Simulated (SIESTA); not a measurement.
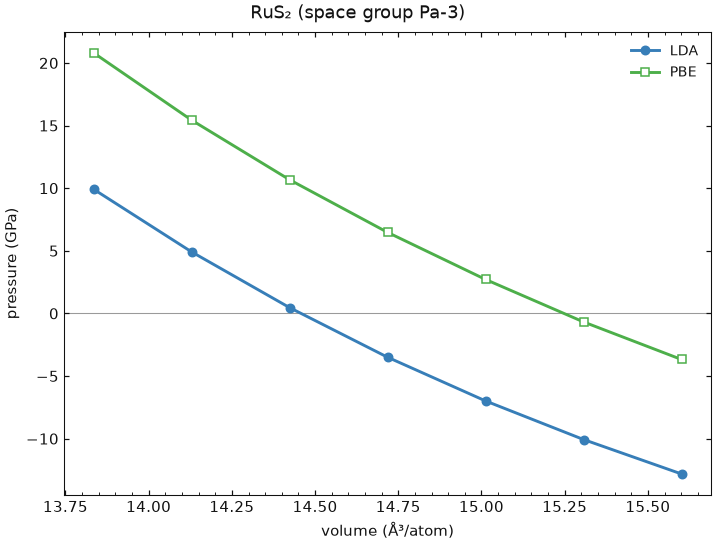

Calculation (SIESTA 5.4.2): DFT in numerical atomic orbitals with pseudopotentials, no spin polarisation; energies at scaled volumes of the given cell, shape and fractions fixed, counted from the fit's minimum, third-order Birch-Murnaghan fit. All runs: no spin polarisation.

occupations Fermi–Dirac; smearing width 0.05 eV; potentials PseudoDojo 0.4 standard, converted to PSML, two zetas on semicore shells.

Pressure against volume, with one curve for each functional, for RuS₂ (space group Pa-3).

Settings that differ: LDA: k mesh 4×4×4; PBE: k mesh 5×5×5.

The fitted equilibrium volumes, smallest first, are LDA 14.456, PBE 15.244 Å³/atom. The fitted bulk moduli, smallest first, are PBE 168.5, LDA 202.9 GPa. For LDA, the pressure falls from 9.91 GPa at volume 13.83 Å³/atom to −12.82 GPa at 15.60 Å³/atom, and changes sign near 14.46 Å³/atom. For PBE, the pressure falls from 20.80 GPa at volume 13.83 Å³/atom to −3.68 GPa at 15.60 Å³/atom, and changes sign near 15.25 Å³/atom.

Caveats: mulliken charges mean little with such far-reaching orbitals; the atomic fractions, and in a volume scan the shape, are frozen while scaling, which makes layered, chain and framework solids too stiff.

Wall times with 12 atoms in the input: LDA single point (7 runs), 3.4 to 3.9 min each; PBE single point (7 runs), 3.8 to 4.2 min each; LDA equation of state, 25 min; PBE equation of state, 28 min. They ran on one thread of Arm Neoverse V1. This isn't a like-for-like benchmark. The hosts were shared with other jobs.
